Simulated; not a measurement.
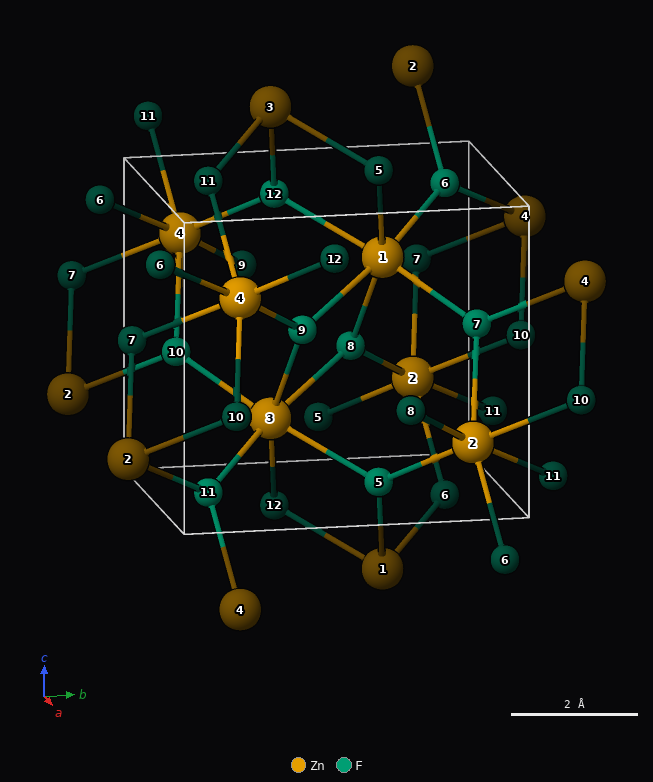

*The structure (ball-and-stick view of the cell of the calculation, seen slightly off an axis; neighbours outside the cell are drawn fainter; atoms are numbered from 1 in the order of the input). An atom can appear more than once, as a periodic image.*

Run report: ZnF₂, band-structure calculation

System: ZnF₂ (12 atoms in the cell).
Method: DFT, r2SCAN+rVV10, plane waves, PAW, no spin polarisation.

The structure derives from a Materials Project entry. The geometry comes from this level: r2scan-rvv10. Figures and captions count atoms from 1; the log counts them from 0 in places.

**The input**
```yaml
crystal:
  lattice:
    - [4.6504571745, 0.0, 0.0]
    - [0.0, 5.6380072884, 0.0]
    - [0.0, 0.0, 5.1194275903]
  atoms:
    - { symbol: Zn, position: [0.5, 0.6625422577, 0.75] }
    - { symbol: Zn, position: [0.0, 0.8374577423, 0.25] }
    - { symbol: Zn, position: [0.5, 0.3374577423, 0.25] }
    - { symbol: Zn, position: [0.0, 0.1625422577, 0.75] }
    - { symbol: F, position: [0.733002563, 0.6105365158, 0.0800160977] }
    - { symbol: F, position: [0.233002563, 0.8894634842, 0.9199839023] }
    - { symbol: F, position: [0.766997437, 0.8894634842, 0.5800160977] }
    - { symbol: F, position: [0.266997437, 0.6105365158, 0.4199839023] }
    - { symbol: F, position: [0.733002563, 0.3894634842, 0.5800160977] }
    - { symbol: F, position: [0.233002563, 0.1105365158, 0.4199839023] }
    - { symbol: F, position: [0.766997437, 0.1105365158, 0.0800160977] }
    - { symbol: F, position: [0.266997437, 0.3894634842, 0.9199839023] }
kpoints:
  mp_grid: { grid: [6, 6, 6] }
  band_path:
    path:
      - [0.0, 0.0, 0.0]
      - [0.5, 0.0, 0.0]
      - [0.5, 0.5, 0.0]
      - [0.0, 0.5, 0.0]
      - [0.0, 0.0, 0.5]
      - [0.5, 0.0, 0.5]
      - [0.5, 0.5, 0.5]
      - [0.0, 0.5, 0.5]
    npoints: 1
hamiltonian:
  xc: r2scan
  dispersion: rvv10
scf:
  occupations: { method: fermi_dirac, width: 0.03 }
  n_extra_bands: 7
output:
  forces: true
  stress: true
  eigenvalues: true
  write_density: true
  write_potential: true
  elf: true
  volumetric_format: npy
```

Launched with:
```bash
dft run input.yaml --threads 4 --pin off --max-ram 4608MiB --backend cpu --events-out ev --progress --plain --runs-dir out
```

**Log**
```
scf.n_extra_bands = 7 over 52 filled bands (N_el = 104.0): the run solves 59 bands
Engine: dft, aarch64-unknown-linux-gnu
Pseudopotentials: kind: paw
Pseudopotential: Zn, paw, valence charge 12, recommended cutoff 500 eV (meta_gga), Zn.paw
Pseudopotential: F, paw, valence charge 7, recommended cutoff 500 eV (meta_gga), F.paw
Functional definition: r2SCAN+rVV10
  parameter k0 = 0.174
  parameter k1 = 0.065
  parameter a1 = 4.9479
  exchange = r2scan_x(k0 = k0, k1 = k1, a1 = a1)
  correlation = r2scan_c + rvv10(11.95, 0.0093)
Crystal: 12 atoms, lattice volume = 134.228 Å³
Basis set: ecut = 500 eV, 3419 PW (Γ), exchange–correlation on 160×192×180 points (64 copies of the dense FFT grid, shifted against one another)
Bands: 59, of which v1, the nominal top of the filled ones, is band 52 counted from 1 (51 counted from 0)
Symmetry: 8 space group operations
Space group: Pbcn (ITA 60), of the structure as read, at distance tolerance 5.1e-5 Å
k-points: 64 of 216
Non-local potential: Zn, projectors of the file, l = 0: 2, l = 1: 2, l = 2: 3, l = 3: 1
Non-local potential: F, projectors of the file, l = 0: 2, l = 1: 2, l = 2: 1
PAW form: soft (Blöchl's): semilocal exchange-correlation on the pseudo side does not see the compensation charge
rVV10 density: all electrons in the spheres
PAW frozen core: Zn, regenerated for the run's functional (the file was generated under x = pbe(κ = 0.804, μ = 0.2195149727645171), c = pbe(β = 0.06672455060314922))
PAW frozen core: F, regenerated for the run's functional (the file was generated under x = pbe(κ = 0.804, μ = 0.2195149727645171), c = pbe(β = 0.06672455060314922))
PAW one-centre angular grid: Zn, 590 points (default); XC on 261 of its mesh's 2673 points in the sphere
PAW one-centre angular grid: F, 302 points (default); XC on 160 Gauss nodes
Initial density: superposition of atomic densities (neutral atoms: chi_scale 0, normalization atom), corrected by the library's trained network
Initial wavefunctions: pseudopotential atomic-orbital guess
Functional: x = r2scan, c = r2scan + rvv10(b = 11.95, C = 0.0093); τ floored in thin density (d = 2e-4 eV/Å³)
SCF iter   1: F=—  HF=-19781.308726 eV  |F-HF|=—  |Δ(HF+E_count)|=         —  Δρ=1.55e-2  dr2=1.49e-1  dr2_τ=2.14e-1  ethr=1.77e-3  ⟨swp⟩=6.6  Hψ=15285  notcnv=0  defer=1
preconditioner: auto → Resta (q_TF=auto, 2.615 Å⁻¹)  ε∞=5.3  [insulator: Δε(μ)=4.558 eV  Ē_g=15.812 eV  σ=0.030 eV  W_gap=1.00  n_scr=38 (ndim 8)  ℏωp=32.7 eV  f_vac=0.089  D(μ)=0.00/eV (n_scr^D=0)  ε∞_Penn≈5.3]
SCF iter   2: F=—  HF=-19781.388005 eV  |F-HF|=—  |Δ(HF+E_count)|=   7.93e-2  Δρ=4.56e-3  dr2=1.54e-2  dr2_τ=2.03e-3  ethr=1.43e-4  ⟨swp⟩=2.4  Hψ=7615  notcnv=0  defer=186
SCF iter   3: F=—  HF=-19781.385540 eV  |F-HF|=—  |Δ(HF+E_count)|=   2.47e-3  Δρ=3.59e-3  dr2=7.18e-3  dr2_τ=4.60e-4  ethr=1.48e-5  ⟨swp⟩=2.0  Hψ=6497  notcnv=0  defer=186
SCF iter   4: F=—  HF=-19781.384156 eV  |F-HF|=—  |Δ(HF+E_count)|=   1.38e-3  Δρ=3.79e-4  dr2=1.63e-4  dr2_τ=3.74e-5  ethr=6.90e-6  ⟨swp⟩=2.0  Hψ=6165  notcnv=0  defer=186
SCF iter   5: F=—  HF=-19781.384201 eV  |F-HF|=—  |Δ(HF+E_count)|=   4.53e-5  Δρ=1.75e-4  dr2=1.72e-5  dr2_τ=3.34e-6  ethr=1.57e-7  ⟨swp⟩=2.0  Hψ=6797  notcnv=0  defer=186
SCF iter   6: F=—  HF=-19781.384226 eV  |F-HF|=—  |Δ(HF+E_count)|=   2.46e-5  Δρ=3.74e-5  dr2=2.26e-6  dr2_τ=1.13e-7  ethr=1.65e-8  ⟨swp⟩=2.0  Hψ=6396  notcnv=0  defer=186
SCF iter   7: F=—  HF=-19781.384226 eV  |F-HF|=—  |Δ(HF+E_count)|=   3.03e-7  Δρ=1.10e-5  dr2=1.07e-7  dr2_τ=9.51e-9  ethr=2.17e-9  ⟨swp⟩=2.0  Hψ=6453  notcnv=0  defer=186
SCF iter   8: F=-19781.384226 eV  HF=-19781.384226 eV  |F-HF|=7.28e-10  |Δ(HF+E_count)|=   1.27e-8  Δρ=1.65e-6  dr2=5.87e-9  dr2_τ=3.04e-10  ethr=9.62e-11  ⟨swp⟩=12.7  Hψ=26342  notcnv=0
SCF 1 converged in 8 iterations: F = -19781.384226 eV  dr2 = 5.87e-9
  greatest PAW one-centre occupation: 0.994 electrons in one spin orbital (limit 2), on the Zn atom at site 3 (counted from 0), in its partial waves of l = 2
```

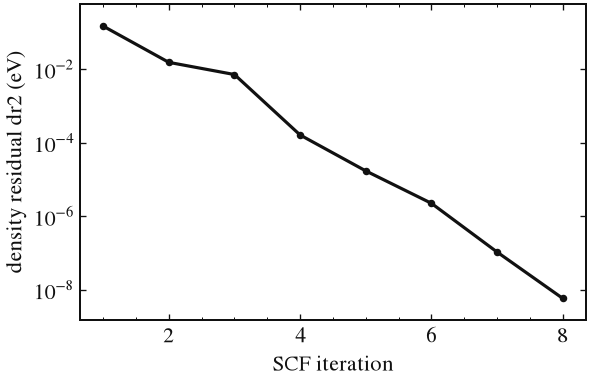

*Convergence of the self-consistent field: density residual dr2 against the SCF iteration.*

The residual falls at every step.

```
NSCF: frozen V_eff on 8 k-points
SCF converged after 8 iterations
Free energy (F): -19781.384226 eV
Harris-Foulkes:  -19781.384226 eV  (|F-HF|=7.28e-10)
Internal energy: -19781.384226 eV  (E = F + TS)
E sigma→0 (E₀):  -19781.384226 eV
Fermi energy:    5.743696 eV
--- Per-component energies (eV) ---
  E_band       = -243.107953
  E_kinetic    = 2185.915759
  E_local      = -11313.318752  (includes V_loc(G=0)·N_el)
  E_nonlocal   = 3098.734540
  E_hartree    = 4549.361025
  E_xc         = -1113.680745
  E_vxc        = -1127.112069  (∫ρ·V_xc dr)
  E_paw        = -9064.144902  (= ΣΔE_a)
  E_vpaw       = -2263.623235  (= ΣTr[D̂ρ^β])
  E_aug_tail   = 0.005357  (compensation charges beyond the density's cutoff)
  E_vtau       = 77.565048  (kinetic-family band-sum trace: ∫τ·v_τ [+ j·A + Jᵃ·Aᵃ] dr)
  E_ewald      = -8123.274900
  E_core_change = -0.981607  (= ΣΔE_core)
  E_smearing   = -0.000000  (= −TS)
  E_closure    = -0.000000  (closes the sum)
  Σ components = -19781.384226   (vs F -19781.384226, Δ=0.00e0)
--- Forces (eV/Å), atoms counted from 1 ---
  atom   1  Zn     0.00000000    -0.00117581    -0.00000000
  atom   2  Zn     0.00000000     0.00117581     0.00000000
  atom   3  Zn     0.00000000     0.00117581     0.00000000
  atom   4  Zn     0.00000000    -0.00117581     0.00000000
  atom   5  F     -0.00280668     0.00106331    -0.00412933
  atom   6  F     -0.00280668    -0.00106331     0.00412933
  atom   7  F      0.00280668    -0.00106331    -0.00412933
  atom   8  F      0.00280668     0.00106331     0.00412933
  atom   9  F     -0.00280668    -0.00106331    -0.00412933
  atom  10  F     -0.00280668     0.00106331     0.00412933
  atom  11  F      0.00280668     0.00106331    -0.00412933
  atom  12  F      0.00280668    -0.00106331     0.00412933
  max |Σ_I F_I| component: 3.04e-18 eV/Å
--- Stress (GPa, compression-positive) ---
        0.014191       0.000000       0.000000
        0.000000      -0.018086       0.000000
        0.000000       0.000000       0.027245
  P = ⅓ Tr σ = 0.0078 GPa (0.078 kbar)
--- Band table (eV; the first three rows and the last of 64) ---
  k-point 0: bands = ["-19.5476", "-18.9640", "-18.9292", "-18.8096", "-18.7699", "-18.7388", "-18.7258", "-18.6743", "-2.3384", "-1.8586", "-1.7037", "-1.5700", "-1.4527", "-1.3519", "-1.2141", "-1.1032", "-1.0679", "-0.6404", "-0.4214", "-0.3538", "-0.2456", "-0.2390", "-0.1937", "-0.0908", "0.1034", "0.4766", "0.4912", "0.5692", "0.6377", "0.6429", "0.7030", "0.7100", "0.9592", "0.9673", "1.1209", "1.1935", "1.3452", "1.5560", "1.5881", "1.8070", "1.9033", "1.9601", "2.1089", "2.1668", "2.1924", "2.3209", "2.4426", "2.6419", "3.0495", "3.3274", "3.4667", "3.5116", "7.8882", "12.9728", "13.5437", "13.9334", "14.2142", "14.6491", "15.0698"]
  k-point 1: bands = ["-19.5127", "-18.9869", "-18.9508", "-18.8004", "-18.7814", "-18.7294", "-18.7237", "-18.6779", "-2.3192", "-1.8367", "-1.7341", "-1.6690", "-1.4153", "-1.2982", "-1.1722", "-1.0275", "-0.9324", "-0.9122", "-0.4884", "-0.2331", "-0.2270", "-0.1766", "-0.0997", "0.0100", "0.0883", "0.3935", "0.4257", "0.5120", "0.6305", "0.6780", "0.6852", "0.8026", "0.8983", "0.9102", "1.1341", "1.2205", "1.2353", "1.4872", "1.6032", "1.8300", "1.8633", "1.8993", "1.9000", "2.1329", "2.2879", "2.2934", "2.4002", "2.9591", "3.1447", "3.1858", "3.4605", "3.5003", "8.2419", "12.7771", "13.0260", "13.9659", "14.5078", "14.8315", "15.2918"]
  k-point 2: bands = ["-19.4146", "-19.1182", "-18.9146", "-18.8160", "-18.7764", "-18.7285", "-18.7150", "-18.6877", "-2.2801", "-2.0884", "-1.6743", "-1.5202", "-1.2742", "-1.1692", "-1.1294", "-1.0541", "-0.8914", "-0.8488", "-0.6179", "-0.2567", "-0.2494", "-0.2039", "-0.0392", "0.0440", "0.1176", "0.3912", "0.4238", "0.4949", "0.6012", "0.6835", "0.7371", "0.7456", "0.8013", "0.8321", "1.1099", "1.1200", "1.3080", "1.3984", "1.5106", "1.6536", "1.8426", "1.8918", "1.9000", "2.1909", "2.2221", "2.3262", "2.4300", "2.8497", "3.2997", "3.3302", "3.4507", "3.4751", "9.1416", "11.5718", "13.2019", "13.9156", "14.5482", "15.3029", "15.6194"]
  k-point 63: bands = ["-18.9820", "-18.9820", "-18.9820", "-18.9820", "-18.8191", "-18.8191", "-18.8191", "-18.8191", "-1.9618", "-1.9618", "-1.9618", "-1.9618", "-1.1554", "-1.1554", "-1.1554", "-1.1554", "-0.5345", "-0.5345", "-0.5345", "-0.5345", "0.0132", "0.0132", "0.0132", "0.0132", "0.2836", "0.2836", "0.2836", "0.2836", "0.7093", "0.7093", "0.7093", "0.7093", "1.0309", "1.0309", "1.0309", "1.0309", "1.3935", "1.3935", "1.3935", "1.3935", "1.9504", "1.9504", "1.9504", "1.9504", "2.3143", "2.3143", "2.3143", "2.3143", "3.2852", "3.2852", "3.2852", "3.2852", "12.2859", "12.2859", "12.2859", "12.2859", "14.3365", "14.3365", "14.3365"]
```

**File rho_z.tsv**
```
# z_ang	rho[e/angstrom^3]
# format = dft-planar-average/11
# lattice	4.650457174	0.000000000	0.000000000
# lattice	0.000000000	5.638007288	0.000000000
# lattice	0.000000000	0.000000000	5.119427590
# sites	12
# site	30	2.325228587	3.735418078	3.839570693
# site	30	0.000000000	4.721592855	1.279856898
# site	30	2.325228587	1.902589211	1.279856898
# site	30	0.000000000	0.916414434	3.839570693
# site	9	3.408797028	3.442209326	0.409636618
# site	9	1.083568441	5.014801607	4.709790972
# site	9	3.566888734	5.014801607	2.969350413
# site	9	1.241660146	3.442209326	2.150077177
# site	9	3.408797028	2.195797962	2.969350413
# site	9	1.083568441	0.623205682	2.150077177
# site	9	3.566888734	0.623205682	0.409636618
# site	9	1.241660146	2.195797962	4.709790972
0.000000	6.274950e-1
0.113765	6.583166e-1
0.227530	7.264466e-1
0.341295	7.802724e-1
0.455060	7.801874e-1
0.568825	7.200875e-1
0.682590	6.309484e-1
0.796355	5.759441e-1
0.910120	6.298006e-1
1.023886	8.304171e-1
1.137651	1.109242e0
1.251416	1.287152e0
1.365181	1.223047e0
1.478946	9.696806e-1
1.592711	7.128341e-1
1.706476	5.852270e-1
1.820241	5.943785e-1
1.934006	6.758182e-1
2.047771	7.565619e-1
2.161536	7.882224e-1
2.275301	7.582842e-1
2.389066	6.907928e-1
2.502831	6.356330e-1
2.616596	6.356330e-1
2.730361	6.907928e-1
2.844126	7.582842e-1
2.957891	7.882224e-1
3.071657	7.565619e-1
3.185422	6.758182e-1
3.299187	5.943785e-1
3.412952	5.852270e-1
3.526717	7.128341e-1
3.640482	9.696806e-1
3.754247	1.223047e0
3.868012	1.287152e0
3.981777	1.109242e0
4.095542	8.304171e-1
4.209307	6.298006e-1
4.323072	5.759441e-1
4.436837	6.309484e-1
4.550602	7.200875e-1
4.664367	7.801874e-1
4.778132	7.802724e-1
4.891897	7.264466e-1
5.005663	6.583166e-1
```

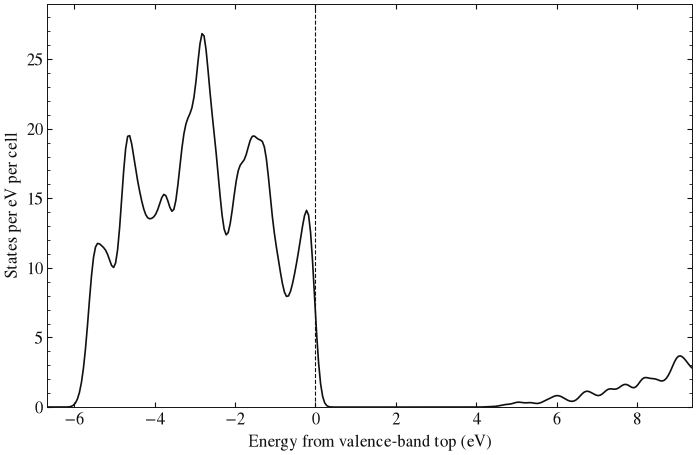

*Density of states (the curve is built from the levels of the k mesh with Gaussians 0.3 eV wide, which also blur the band edges), with energies from the valence-band top.*

There is a gap of 4.38 eV on the k-point mesh. Small ripples come from the finite k-point mesh.

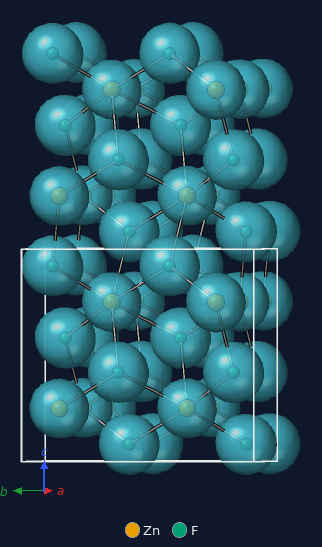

*Isosurface of the valence electron density at 1 e/Å³ (cyan), seen at an oblique angle. Sticks mark near contacts. The outline is the cell set on symmetry axes.*

At this value the density breaks into separate islands; it holds about 75 % of the electrons treated as valence. It is pinched off along the Zn–F (1.98 Å), Zn–F (2.03 Å) and Zn–F (2.07 Å) contacts. On the grid the lowest density along these lines, outside the cores, is 0.49 e/Å³ (Zn–F, 1.98 Å), 0.44 e/Å³ (Zn–F, 2.03 Å) and 0.39 e/Å³ (Zn–F, 2.07 Å). Core electrons are frozen (PAW), so the fields are smoothed inside the atomic spheres.

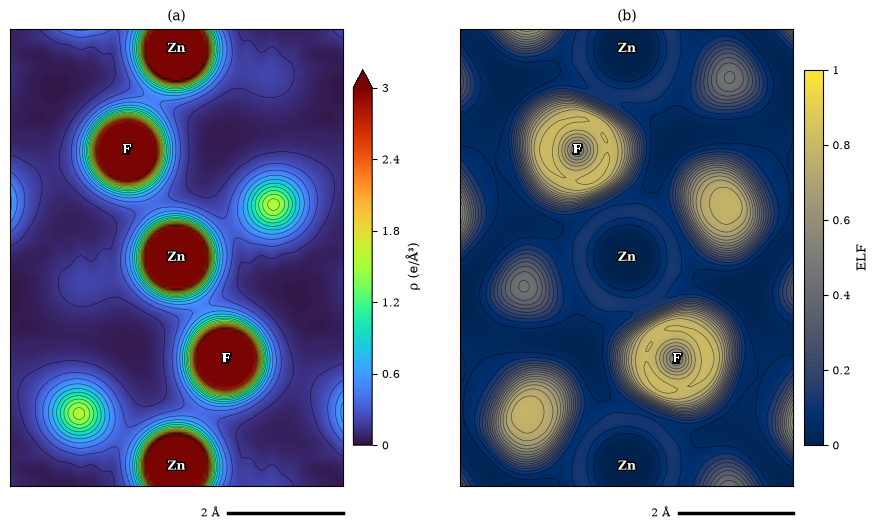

*(a) valence electron density; (b) electron localisation function on the (110) plane of the conventional cell.*

The section cuts through Zn and F sites. Zn–F (1.98 Å): the density is about 0.49 e/Å³ at the midpoint; the ELF is about 0.15 at the midpoint. Zn–F (2.07 Å): ρ is about 0.39 e/Å³ halfway; the ELF peaks at about 0.80 in the valence shell of F, 0.6 Å from its nucleus, and drops to about 0.10 between the two atoms. Away from the nuclei the density in this plane falls to 0.03 e/Å³ at its lowest.

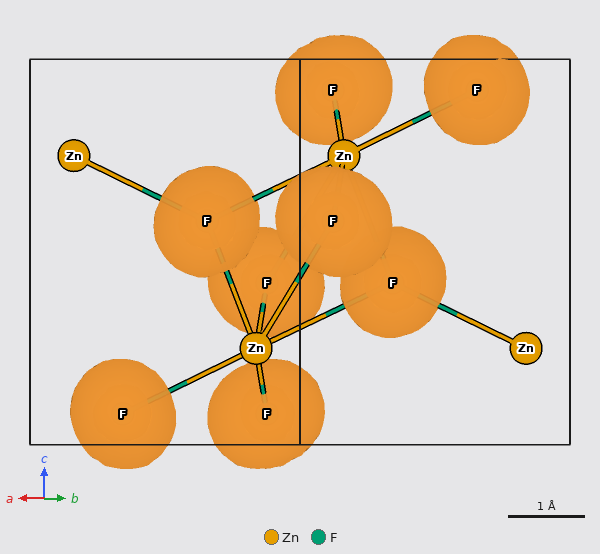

*Isosurface of the electron localisation function at 0.75 (orange), seen along [110]. Core shells and regions of very low density are left out. Sticks mark near contacts. The outline is the cell set on symmetry axes.*

Along the contacts the grid gives the following. Zn–F (1.98 Å): the ELF is about 0.15 at the midpoint. Zn–F (2.03 Å): the ELF is about 0.10 at the midpoint.

**Summary**

| quantity | value |
| --- | --- |
| outcome | converged |
| space group (tolerance 0.01 Å) | Pbcn (60) |
| electrons treated | 104 |
| free energy | −19781.3842 eV |
| Fermi energy | 5.744 eV |
| gap on the k-point mesh | 4.38 eV |
| pressure | 0.01 GPa |
| largest force (length of the vector) | 0.005 eV/Å |
| hardware | 4 threads of Arm Neoverse N1, 60 GiB of memory available, shared host |
| wall time | 55 s (CPU time 3.6 min) |
| peak memory | 1.1 GiB |
